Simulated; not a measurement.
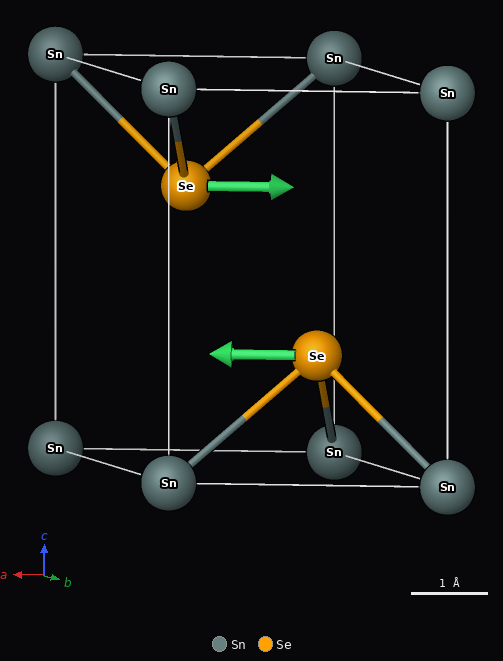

Phonons of solid SnSe₂ relaxed at 11 GPa, space group P-3m1 (No. 164), at the zone centre. The optical levels lie at 162 (×2), 164 (×2), 175, 242 cm⁻¹. One mode is drawn. The green arrows give the relative displacements of the atoms. Style: ball-and-stick. Shown: the cell of the calculation, from a free direction.

All numbers below come from DFT PBEsol, scalar-relativistic, plane waves, PAW. Settings: plane-wave cutoff 420 eV; k-point mesh 12 × 12 × 8; occupations fermi dirac; smearing width 0.15 eV; target pressure 11 GPa; no spin polarisation.

The frequencies depend somewhat on the k-mesh and the smearing.

To which level does it belong?

The level at 164 cm⁻¹. This is the E_g mode (doubly degenerate; one member of the set is drawn), optical level 2 of 4, counted from below, Raman-active by symmetry. The Sn atoms stay at rest; atoms of one kind move against one another, with no net shift of their sublattice.

Timing: the PBEsol phonon run behind this took 4 min of wall time on one thread of Intel Xeon Platinum 8259CL (Skylake/Cascade Lake), with a peak memory of 2 GiB. The host was shared, and the program was a development build.
